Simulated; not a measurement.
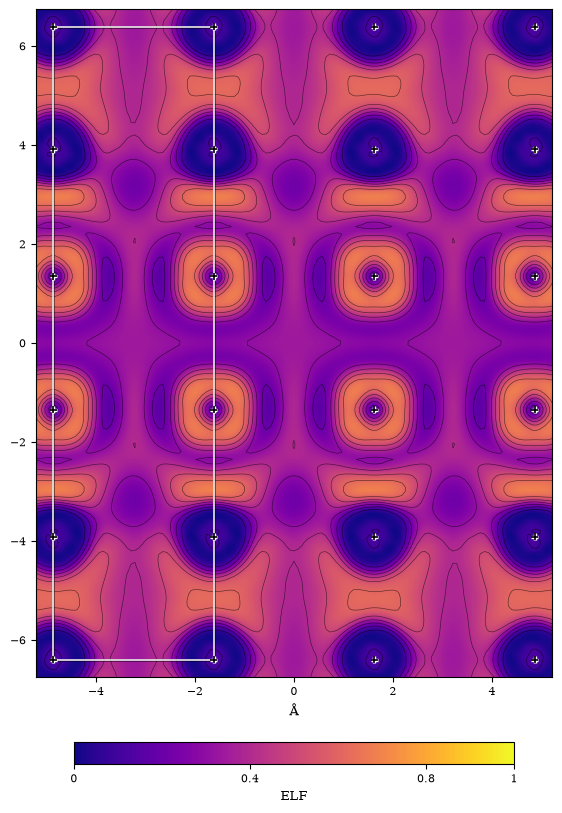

The ELF on a plane through atoms (crosses mark nuclei in the plane).

Computed with DFT PBEsol, scalar-relativistic, plane waves, PAW.

Candidates:
A. Al3Ru2, a = 3.24 Å, b = 3.24 Å, c = 12.79 Å, α = 90.00°, β = 90.00°, γ = 90.00°. Space group I4/mmm; a cell that goes back to a database of computed crystals (as listed there, or changed since), not necessarily the ambient phase; not relaxed (largest force 1.2 eV/Å); computed pressure about 4 GPa in this cell; computed without spin polarisation.
B. Ta, a = 3.25 Å, b = 3.25 Å, c = 3.35 Å, α = 90.00°, β = 90.00°, γ = 90.00°. Space group I4/mmm; changed on purpose from its base cell (strain -0.015 along x and y, +0.015 along z, atoms carried along); computed without spin polarisation.
C. Co, a = 2.46 Å, b = 2.46 Å, c = 7.96 Å, α = 90.00°, β = 90.00°, γ = 120.00°. Space group P6₃/mmc; a cell that goes back to a database of computed crystals (as listed there, or changed since), not necessarily the ambient phase; spin-polarised.

Q: Which system is this?

A: Candidate A: Al3Ru2 on the (100) plane of the conventional cell, which holds Al and Ru. Al–Al (2.48 Å): the ELF peaks at about 0.60 between the atoms. Al–Ru (2.57 Å): the ELF is about 0.45 at the midpoint.

Wall-clock times: PBEsol single point (2 runs), 9.4 s to 1.8 min each on one thread of Intel Xeon at 2.7 GHz; PBEsol cell relaxation (4 atoms), 5.3 min on one thread of Arm Neoverse V1. The times give a sense of scale, and aren't a controlled comparison. The hosts were shared with other jobs. The program was a development build.
